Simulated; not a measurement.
Geometry relaxation of TaGa3

TaGa3 (I4/mmm, 4 atoms in the cell), computed with DFT r2SCAN, scalar-relativistic, plane waves, PAW, no spin polarisation.

The structure derives from an entry of the Crystallography Open Database. It belongs to a series of runs on one base structure; here: volume × 0.97, shape and atoms relaxed. Figures and captions count atoms from 1; the log counts them from 0 in places.

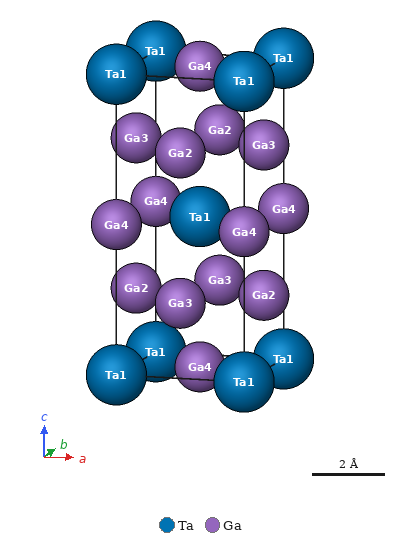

Figure 1. The starting structure (spheres-only view of the cell 2 times as large as that of the calculation, set on its symmetry axes, seen slightly off an axis; atoms are numbered from 1 in the order of the input). An atom can appear more than once, as a periodic image.

The input
```yaml
crystal:
  lattice:
    - [-1.8754912897, 1.8754912897, 4.2903596174]
    - [1.8754912897, -1.8754912897, 4.2903596174]
    - [1.8754912897, 1.8754912897, -4.2903596174]
  atoms:
    - { symbol: Ta, position: [0.0, 0.0, 0.0] }
    - { symbol: Ga, position: [0.75, 0.25, 0.5] }
    - { symbol: Ga, position: [0.25, 0.75, 0.5] }
    - { symbol: Ga, position: [0.5, 0.5, 0.0] }
basis:
  ecutwfc: 500
kpoints:
  mp_grid: { grid: [16, 16, 16] }
hamiltonian:
  xc: r2scan
scf:
  occupations: { method: gaussian, width: 0.1 }
output:
  forces: true
  stress: true
  eigenvalues: true
relax:
  adjacent_minimum: "off"
  f_tol: 0.01
  max_steps: 30
  cell: { stress_tol: 0.1, fix: [volume] }
```

Run on 1 thread of Arm Neoverse V1, 24 GiB of memory available, shared host.

Launch command:
```bash
dft run input.yaml --threads 1 --pin off --max-ram 2560MiB --backend cpu --events-out ev --progress --plain --runs-dir out
```

Output
```
Engine: dft, aarch64-unknown-linux-gnu
Pseudopotentials: kind: paw
Pseudopotential: Ta, paw, valence charge 13, recommended cutoff 500 eV (meta_gga), Ta.paw
Pseudopotential: Ga, paw, valence charge 13, recommended cutoff 500 eV (meta_gga), Ga.paw
Functional definition: r2SCAN
  parameter k0 = 0.174
  parameter k1 = 0.065
  parameter a1 = 4.9479
  exchange = r2scan_x(k0 = k0, k1 = k1, a1 = a1)
  correlation = r2scan_c
Crystal: 4 atoms, lattice volume = 60.365 Å³
Basis set: ecut = 500 eV, 1539 PW (Γ), exchange–correlation on 160×160×160 points (64 copies of the dense FFT grid, shifted against one another)
Bands: 32, of which v1, the nominal top of the filled ones, is band 26 counted from 1 (25 counted from 0)
Symmetry: 16 space group operations
Space group: I4/mmm (ITA 139), of the structure as read, at distance tolerance 3.9e-5 Å
k-points: 349 of 4096
Non-local potential: Ta, projectors of the file, l = 0: 3, l = 1: 2, l = 2: 2, l = 3: 1
Non-local potential: Ga, projectors of the file, l = 0: 2, l = 1: 2, l = 2: 3, l = 3: 1
PAW form: soft (Blöchl's): semilocal exchange-correlation on the pseudo side does not see the compensation charge
PAW frozen core: Ta, regenerated for the run's functional (the file was generated under x = pbe(κ = 0.804, μ = 0.2195149727645171), c = pbe(β = 0.06672455060314922))
PAW frozen core: Ga, regenerated for the run's functional (the file was generated under x = pbe(κ = 0.804, μ = 0.2195149727645171), c = pbe(β = 0.06672455060314922))
PAW one-centre angular grid: Ta, 590 points (default); XC on 160 Gauss nodes
PAW one-centre angular grid: Ga, 590 points (default); XC on 160 Gauss nodes
Initial density: superposition of atomic densities (neutral atoms: chi_scale 0, normalization atom), corrected by the library's trained network
Initial wavefunctions: pseudopotential atomic-orbital guess
Functional: x = r2scan, c = r2scan; τ floored in thin density (d = 2e-4 eV/Å³)
SCF iter   1: F=—  HF=-21315.856334 eV  |F-HF|=—  |Δ(HF+E_count)|=         —  Δρ=1.26e-2  dr2=3.92e-2  dr2_τ=2.52e-2  ethr=1.77e-3  ⟨swp⟩=5.3  Hψ=49241  notcnv=0
preconditioner: auto → Kerker (q_TF=auto, 2.661 Å⁻¹)  [metal: Δε(μ)=0.004 eV  Ē_g=15.615 eV  σ=0.100 eV  W_gap=0.02  n_scr=14 (ndim 8)  ℏωp=31.7 eV  f_vac=0.000  D(μ)=0.63/eV (n_scr^D=0)]
SCF iter   2: F=—  HF=-21315.910581 eV  |F-HF|=—  |Δ(HF+E_count)|=   5.42e-2  Δρ=4.88e-3  dr2=7.23e-3  dr2_τ=2.80e-4  ethr=7.54e-5  ⟨swp⟩=2.0  Hψ=23260  notcnv=0  defer=472
SCF iter   3: F=—  HF=-21315.911224 eV  |F-HF|=—  |Δ(HF+E_count)|=   6.43e-4  Δρ=3.10e-3  dr2=2.43e-3  dr2_τ=7.43e-5  ethr=1.39e-5  ⟨swp⟩=2.9  Hψ=18441  notcnv=0  defer=472
SCF iter   4: F=—  HF=-21315.911586 eV  |F-HF|=—  |Δ(HF+E_count)|=   3.62e-4  Δρ=4.24e-4  dr2=8.80e-5  dr2_τ=1.42e-5  ethr=4.68e-6  ⟨swp⟩=2.0  Hψ=13201  notcnv=0  defer=472
SCF iter   5: F=—  HF=-21315.911677 eV  |F-HF|=—  |Δ(HF+E_count)|=   9.11e-5  Δρ=1.70e-4  dr2=1.63e-5  dr2_τ=8.93e-7  ethr=1.69e-7  ⟨swp⟩=2.0  Hψ=18218  notcnv=0  defer=472
SCF iter   6: F=—  HF=-21315.911694 eV  |F-HF|=—  |Δ(HF+E_count)|=   1.73e-5  Δρ=8.02e-5  dr2=2.85e-6  dr2_τ=2.81e-8  ethr=3.13e-8  ⟨swp⟩=2.0  Hψ=18378  notcnv=0  defer=472
SCF iter   7: F=—  HF=-21315.911692 eV  |F-HF|=—  |Δ(HF+E_count)|=   1.94e-6  Δρ=3.07e-5  dr2=6.60e-7  dr2_τ=1.33e-8  ethr=5.48e-9  ⟨swp⟩=2.0  Hψ=18295  notcnv=0  defer=472
SCF iter   8: F=-21315.911693 eV  HF=-21315.911693 eV  |F-HF|=4.91e-8  |Δ(HF+E_count)|=   9.31e-7  Δρ=1.06e-5  dr2=6.29e-8  dr2_τ=3.17e-9  ethr=1.92e-10  ⟨swp⟩=7.3  Hψ=56971  notcnv=0
SCF 1 converged in 8 iterations: F = -21315.911693 eV  dr2 = 6.29e-8
  greatest PAW one-centre occupation: 0.998 electrons in one spin orbital (limit 2), on the Ta atom at site 0 (counted from 0), in its partial waves of l = 0
relax step   1: F+E_penalty+E_count = -21315.91169341 eV  Δ(F+E_penalty+E_count) = +0.000e0 eV  max|allowed force component| = 1.388e-17 eV/Å  Δτ_max = 0.0000 Å  P = +4.637 GPa  Ω = 60.365 Å³  fix = [volume]  reactions: volume +4.637 GPa  (8 SCF iters, dr2 threshold 1.00e-7 eV, accepted)
Initial density: handed on by an earlier stage of this run
Initial wavefunctions: those handed on with the density
iter 1 solved again at ethr=5.52e-8 eV; its pass at ethr=3.10e-3 eV (dr2=2.87e-5 eV) is discarded
SCF iter   1: F=—  HF=-21315.911679 eV  |F-HF|=—  |Δ(HF+E_count)|=         —  Δρ=2.06e-4  dr2=3.49e-5  dr2_τ=4.42e-5  ethr=5.52e-8  ⟨swp⟩=2.5  Hψ=49873  notcnv=0
preconditioner: auto → Kerker (q_TF=auto, 2.661 Å⁻¹)  [metal: Δε(μ)=0.014 eV  Ē_g=15.524 eV  σ=0.100 eV  W_gap=0.08  n_scr=14 (ndim 8)  ℏωp=31.7 eV  f_vac=0.000  D(μ)=0.62/eV (n_scr^D=0)]
SCF iter   2: F=—  HF=-21315.911721 eV  |F-HF|=—  |Δ(HF+E_count)|=   4.15e-5  Δρ=1.01e-4  dr2=1.11e-5  dr2_τ=2.61e-7  ethr=5.52e-8  ⟨swp⟩=2.0  Hψ=19828  notcnv=0
SCF iter   3: F=—  HF=-21315.911719 eV  |F-HF|=—  |Δ(HF+E_count)|=   1.74e-6  Δρ=4.05e-5  dr2=1.97e-6  dr2_τ=6.48e-8  ethr=2.14e-8  ⟨swp⟩=2.0  Hψ=12958  notcnv=0
SCF iter   4: F=—  HF=-21315.911718 eV  |F-HF|=—  |Δ(HF+E_count)|=   4.37e-7  Δρ=1.23e-5  dr2=1.38e-7  dr2_τ=6.34e-9  ethr=3.79e-9  ⟨swp⟩=2.8  Hψ=19737  notcnv=0
SCF iter   5: F=-21315.911718 eV  HF=-21315.911718 eV  |F-HF|=1.94e-8  |Δ(HF+E_count)|=   4.65e-8  Δρ=8.75e-6  dr2=3.54e-8  dr2_τ=1.20e-9  ethr=1.93e-10  ⟨swp⟩=4.2  Hψ=39943  notcnv=0
SCF 2 converged in 5 iterations: F = -21315.911718 eV  dr2 = 3.54e-8
relax step   2: F+E_penalty+E_count = -21315.91171826 eV  Δ(F+E_penalty+E_count) = -2.485e-5 eV  max|allowed force component| = 1.908e-17 eV/Å  Δτ_max = 0.0000 Å  P = +4.623 GPa  Ω = 60.365 Å³  energy of the carried Pulay correction = -1.695e-6 eV  fix = [volume]  reactions: volume +4.623 GPa  (5 SCF iters, dr2 threshold 1.01e-7 eV, accepted)
iter 1 solved again at ethr=7.69e-9 eV; its pass at ethr=3.10e-3 eV (dr2=4.00e-6 eV) is discarded
SCF iter   1: F=—  HF=-21315.911732 eV  |F-HF|=—  |Δ(HF+E_count)|=         —  Δρ=8.09e-5  dr2=4.95e-6  dr2_τ=6.85e-6  ethr=7.69e-9  ⟨swp⟩=2.6  Hψ=49940  notcnv=0
preconditioner: auto → Kerker (q_TF=auto, 2.661 Å⁻¹)  [metal: Δε(μ)=0.012 eV  Ē_g=15.523 eV  σ=0.100 eV  W_gap=0.07  n_scr=14 (ndim 8)  ℏωp=31.7 eV  f_vac=0.000  D(μ)=0.63/eV (n_scr^D=0)]
SCF iter   2: F=—  HF=-21315.911739 eV  |F-HF|=—  |Δ(HF+E_count)|=   6.83e-6  Δρ=3.93e-5  dr2=1.55e-6  dr2_τ=3.84e-8  ethr=7.69e-9  ⟨swp⟩=2.0  Hψ=19843  notcnv=0
SCF iter   3: F=—  HF=-21315.911738 eV  |F-HF|=—  |Δ(HF+E_count)|=   2.13e-7  Δρ=1.48e-5  dr2=2.55e-7  dr2_τ=9.79e-9  ethr=2.99e-9  ⟨swp⟩=2.0  Hψ=13012  notcnv=0
SCF iter   4: F=-21315.911738 eV  HF=-21315.911738 eV  |F-HF|=6.85e-9  |Δ(HF+E_count)|=   5.59e-8  Δρ=4.46e-6  dr2=1.64e-8  dr2_τ=9.99e-10  ethr=8.08e-11  ⟨swp⟩=3.2  Hψ=44115  notcnv=0
SCF 3 converged in 4 iterations: F = -21315.911738 eV  dr2 = 1.64e-8
relax step   3: F+E_penalty+E_count = -21315.91173838 eV  Δ(F+E_penalty+E_count) = -2.012e-5 eV  max|allowed force component| = 2.602e-17 eV/Å  Δτ_max = 0.0000 Å  P = +4.628 GPa  Ω = 60.365 Å³  energy of the carried Pulay correction = -1.030e-6 eV  fix = [volume]  reactions: volume +4.628 GPa  (4 SCF iters, dr2 threshold 4.20e-8 eV, accepted)
Initial wavefunctions: pseudopotential atomic-orbital guess (no wavefunctions were taken with the density)
iter 1 solved again at ethr=1.99e-9 eV; its pass at ethr=3.10e-3 eV (dr2=1.04e-6 eV) is discarded
SCF iter   1: F=—  HF=-21315.911738 eV  |F-HF|=—  |Δ(HF+E_count)|=         —  Δρ=4.55e-6  dr2=1.64e-8  dr2_τ=3.57e-9  ethr=1.99e-9  ⟨swp⟩=4.1  Hψ=85994  notcnv=0
preconditioner: auto → Kerker (q_TF=auto, 2.661 Å⁻¹)  [metal: Δε(μ)=0.014 eV  Ē_g=15.523 eV  σ=0.100 eV  W_gap=0.08  n_scr=14 (ndim 8)  ℏωp=31.7 eV  f_vac=0.000  D(μ)=0.63/eV (n_scr^D=0)]
SCF iter   2: F=—  HF=-21315.911738 eV  |F-HF|=—  |Δ(HF+E_count)|=   2.88e-9  Δρ=3.22e-6  dr2=9.20e-9  dr2_τ=2.58e-10  ethr=3.16e-11  ⟨swp⟩=2.0  Hψ=16506  notcnv=0
SCF iter   3: F=—  HF=-21315.911738 eV  |F-HF|=—  |Δ(HF+E_count)|=  1.60e-10  Δρ=1.32e-6  dr2=9.17e-10  dr2_τ=1.19e-11  ethr=1.77e-11  ⟨swp⟩=2.0  Hψ=18534  notcnv=0
SCF iter   4: F=-21315.911738 eV  HF=-21315.911738 eV  |F-HF|=5.46e-11  |Δ(HF+E_count)|=  5.97e-10  Δρ=4.75e-7  dr2=1.51e-10  dr2_τ=4.00e-12  ethr=1.00e-12  ⟨swp⟩=3.0  Hψ=49592  notcnv=0
SCF 4 converged in 4 iterations: F = -21315.911738 eV  dr2 = 1.51e-10
relax step   4: F+E_penalty+E_count = -21315.91173770 eV  Δ(F+E_penalty+E_count) = +6.777e-7 eV  max|allowed force component| = 3.296e-17 eV/Å  Δτ_max = 0.0000 Å  P = +4.628 GPa  Ω = 60.365 Å³  fix = [volume]  reactions: volume +4.628 GPa  stress off target by 1.14e-4 GPa on what of the cell is left free  SCF on the basis re-selected at this cell (its energy is not comparable with the rows above)  (4 SCF iters)
```

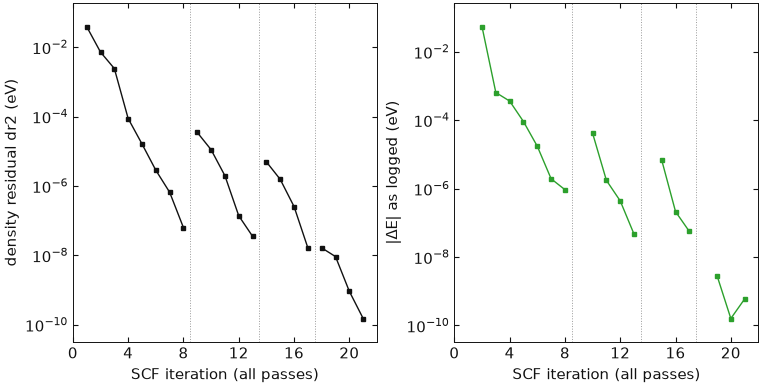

Figure 2. Convergence of the self-consistent field: density residual dr2 and size of the energy change against the SCF iteration. The dotted lines part the SCF passes of the relaxation: geometry steps, rejected trials and re-solves on a re-selected basis. The passes take 8, 5, 4 and 4 iterations.

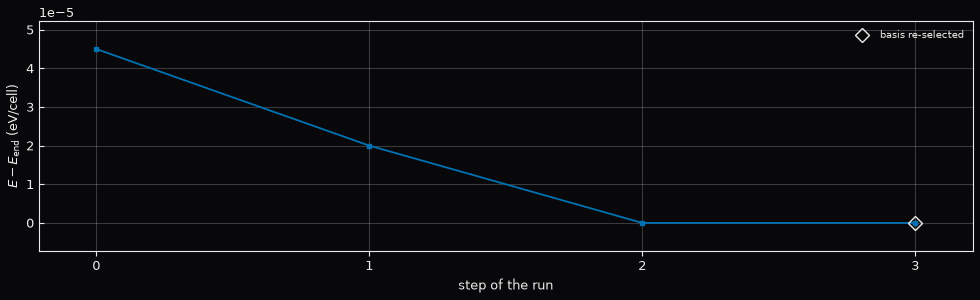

Figure 3. Progress of the relaxation, step by step (the first geometry is step 0 here and step 1 in the log). The energy falls by next to nothing (0.0 meV per cell of the calculation) in 2 geometry steps. All forces vanish by symmetry, so only the cell relaxes. The pressure goes from 4.64 to 4.63 GPa. The atoms keep their places relative to the cell (all moves are under 0.005 Å). The space group stays I4/mmm (No. 139). A last SCF at the same geometry on a re-selected plane-wave basis shifts the energy by next to nothing (0.0 meV per cell of the calculation). (Atoms are counted from 1 in the order of the input.)

```
basis re-selected at this cell: Δ(F+E_penalty+E_count) = +6.777e-7 eV, ΔP = -0.000 GPa vs the last step (what re-selecting the basis moved, of the pressure what is left beyond the Pulay correction that the steps carried, after the strain that the cell walked since its last selection, with what the two solves' SCF thresholds leave and, on support functions, any second-order correction that the steps lacked; it is no measure of the basis error at this ecutwfc). This SCF's stress stands 1.14e-4 GPa from its target on what of the cell is left free (relax.cell.stress_tol is 1.00e-1 GPa) and its largest allowed force component is 3.30e-17 eV/Å (relax.f_tol is 1.00e-2 eV/Å): within both
SCF converged after 4 iterations
Free energy (F): -21315.911738 eV
Harris-Foulkes:  -21315.911738 eV  (|F-HF|=5.46e-11)
Internal energy: -21315.908609 eV  (E = F + TS)
E sigma→0 (E₀):  -21315.910173 eV
Entropy (-TS):   -0.003129 eV (-0.782 meV/atom)
Fermi energy:    15.978946 eV
--- Per-component energies (eV) ---
  E_band       = -77.630378
  E_kinetic    = 719.968763
  E_local      = -5311.838251  (includes V_loc(G=0)·N_el)
  E_nonlocal   = 1292.765701
  E_hartree    = 2498.173353
  E_xc         = -395.931520
  E_vxc        = -407.606269  (∫ρ·V_xc dr)
  E_paw        = -14430.818819  (= ΣΔE_a)
  E_vpaw       = -1388.559005  (= ΣTr[D̂ρ^β])
  E_aug_tail   = -0.000038  (compensation charges beyond the density's cutoff)
  E_vtau       = 21.291890  (kinetic-family band-sum trace: ∫τ·v_τ [+ j·A + Jᵃ·Aᵃ] dr)
  E_ewald      = -5685.512307
  E_core_change = -2.715490  (= ΣΔE_core)
  E_smearing   = -0.003129  (= −TS)
  E_closure    = -0.000000  (closes the sum)
  Σ components = -21315.911738   (vs F -21315.911738, Δ=0.00e0)
--- Forces (eV/Å), atoms counted from 1 ---
  atom   1  Ta     0.00000000     0.00000000     0.00000000
  atom   2  Ga     0.00000000     0.00000000     0.00000000
  atom   3  Ga    -0.00000000     0.00000000    -0.00000000
  atom   4  Ga     0.00000000     0.00000000    -0.00000000
  max |Σ_I F_I| component: 4.86e-17 eV/Å
--- Stress (GPa, compression-positive) ---
        4.627755       0.000000       0.000000
        0.000000       4.627755       0.000000
        0.000000       0.000000       4.627926
  P = ⅓ Tr σ = 4.6278 GPa (46.278 kbar)
--- Band table (eV; the first three rows and the last of 349) ---
  k-point 0: bands = ["-54.1303", "-20.1222", "-20.1222", "-19.9432", "-0.3966", "-0.2985", "-0.2397", "-0.1569", "-0.1569", "-0.1271", "-0.1132", "-0.0578", "-0.0578", "-0.0331", "0.2021", "0.2072", "0.2072", "0.2657", "0.4380", "2.5897", "10.4197", "11.7381", "12.8733", "13.0990", "13.0990", "15.8320", "16.4735", "17.2717", "17.2717", "19.4344", "20.3512", "20.6750"]
  k-point 1: bands = ["-54.1302", "-20.1253", "-20.1245", "-19.9428", "-0.3842", "-0.2898", "-0.2305", "-0.1592", "-0.1542", "-0.1249", "-0.1107", "-0.0648", "-0.0453", "-0.0236", "0.1928", "0.1965", "0.2122", "0.2588", "0.4208", "2.6900", "10.5000", "11.6040", "12.6411", "12.7852", "13.2443", "15.5485", "16.4189", "17.4306", "17.7911", "18.9734", "20.2537", "20.7266"]
  k-point 2: bands = ["-54.1299", "-20.1337", "-20.1309", "-19.9417", "-0.3548", "-0.2627", "-0.2079", "-0.1660", "-0.1433", "-0.1169", "-0.1135", "-0.0644", "-0.0116", "-0.0078", "0.1663", "0.1774", "0.2099", "0.2392", "0.3774", "2.9900", "10.7250", "11.3386", "11.8074", "12.5725", "13.5097", "14.2340", "17.5803", "17.8159", "18.2057", "18.4242", "19.9158", "20.9373"]
  k-point 348: bands = ["-54.1303", "-20.1224", "-20.1224", "-19.9505", "-0.3654", "-0.3608", "-0.3304", "-0.3304", "-0.2283", "-0.1473", "-0.1339", "-0.0698", "0.1548", "0.1548", "0.1707", "0.1707", "0.2640", "0.2779", "0.4380", "4.7553", "5.2486", "12.1254", "13.7291", "13.7291", "14.5142", "16.0887", "16.0887", "16.5197", "19.8886", "20.2831", "20.7171", "21.0924"]
--- Relaxed structure (3 steps of the walk, 3 accepted, 1 SCFs on fresh bases) ---
  F+E_penalty+E_count = -21315.91173770 eV   max|allowed force component| = 3.296e-17 eV/Å   (the final SCF, on the basis selected at the relaxed cell)
  cell:  # Å, volume = 60.3648 Å³
    - [-1.8762541392618364, 1.8762541392618364, 4.2868715679546305]
    - [1.8762541392618364, -1.8762541392618364, 4.2868715679546305]
    - [1.8762541392618364, 1.8762541392618364, -4.2868715679546305]
  atoms:
    - { symbol: Ta, position: [3.2215777254785494e-36, 1.0830518112114657e-35, 1.4052095837593205e-35] }
    - { symbol: Ga, position: [0.7499999999999999, 0.25000000000000006, 0.49999999999999994] }
    - { symbol: Ga, position: [0.25000000000000006, 0.7499999999999999, 0.49999999999999994] }
    - { symbol: Ga, position: [0.5, 0.5, 1.2431007301178395e-35] }
```

Trajectory as extended XYZ (Å, eV, eV/Å), 4 frames, from step=1 to step=4
```
4
Lattice="-1.8755 1.8755 4.2904 1.8755 -1.8755 4.2904 1.8755 1.8755 -4.2904" Properties=species:S:1:pos:R:3:forces:R:3 step=1 energy=-21315.91169 pressure_GPa=4.64
Ta    0.0000    0.0000    0.0000    0.0000   0.0000   0.0000
Ga    0.0000    1.8755    2.1452    0.0000   0.0000   0.0000
Ga    1.8755    0.0000    2.1452    0.0000   0.0000   0.0000
Ga    0.0000    0.0000    4.2904    0.0000   0.0000   0.0000
4
Lattice="-1.8767 1.8767 4.2846 1.8767 -1.8767 4.2846 1.8767 1.8767 -4.2846" Properties=species:S:1:pos:R:3:forces:R:3 step=2 energy=-21315.91172 pressure_GPa=4.62
Ta    0.0000    0.0000    0.0000    0.0000   0.0000   0.0000
Ga    0.0000    1.8767    2.1423    0.0000   0.0000   0.0000
Ga    1.8767    0.0000    2.1423    0.0000   0.0000   0.0000
Ga    0.0000    0.0000    4.2846    0.0000   0.0000   0.0000
4
Lattice="-1.8763 1.8763 4.2869 1.8763 -1.8763 4.2869 1.8763 1.8763 -4.2869" Properties=species:S:1:pos:R:3:forces:R:3 step=3 energy=-21315.91174 pressure_GPa=4.63
Ta    0.0000    0.0000    0.0000    0.0000   0.0000   0.0000
Ga    0.0000    1.8763    2.1434    0.0000   0.0000   0.0000
Ga    1.8763    0.0000    2.1434    0.0000   0.0000   0.0000
Ga    0.0000    0.0000    4.2869    0.0000   0.0000   0.0000
4
Lattice="-1.8763 1.8763 4.2869 1.8763 -1.8763 4.2869 1.8763 1.8763 -4.2869" Properties=species:S:1:pos:R:3:forces:R:3 step=4 energy=-21315.91174 pressure_GPa=4.63
Ta    0.0000    0.0000    0.0000    0.0000   0.0000   0.0000
Ga    0.0000    1.8763    2.1434    0.0000   0.0000   0.0000
Ga    1.8763    0.0000    2.1434    0.0000   0.0000   0.0000
Ga    0.0000    0.0000    4.2869    0.0000   0.0000   0.0000
```

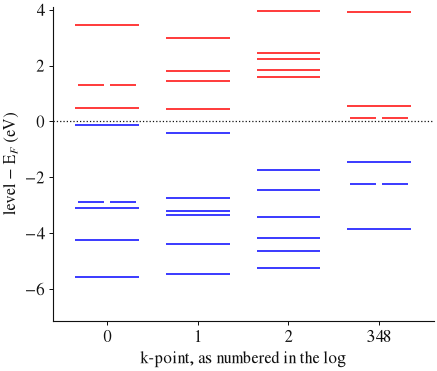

Figure 4. Kohn–Sham levels near the Fermi level (dotted) at the few k-points that the log prints; levels within 0.02 eV of each other stand side by side. The system is metallic on the full mesh.

Key numbers

```json
{"quantity": "outcome", "value": "converged"}
{"quantity": "space group (tolerance 0.01 Å)", "value": "I4/mmm (139)"}
{"quantity": "electrons treated", "value": "52"}
{"quantity": "free energy", "value": "−21315.9117 eV"}
{"quantity": "Fermi energy", "value": "15.979 eV"}
{"quantity": "gap on the k-point mesh", "value": "none (metallic)"}
{"quantity": "pressure", "value": "4.63 GPa"}
{"quantity": "final volume", "value": "60.36 Å³"}
{"quantity": "largest force (length of the vector) at the end", "value": "under 0.001 eV/Å"}
{"quantity": "final cell", "value": "a = 5.042 Å, b = 5.042 Å, c = 5.042 Å, α = 136.30°, β = 136.30°, γ = 63.51°"}
{"quantity": "wall time", "value": "6.9 min"}
{"quantity": "peak memory", "value": "1.1 GiB"}
```

Spin–orbit coupling is left out, which matters for Ta.
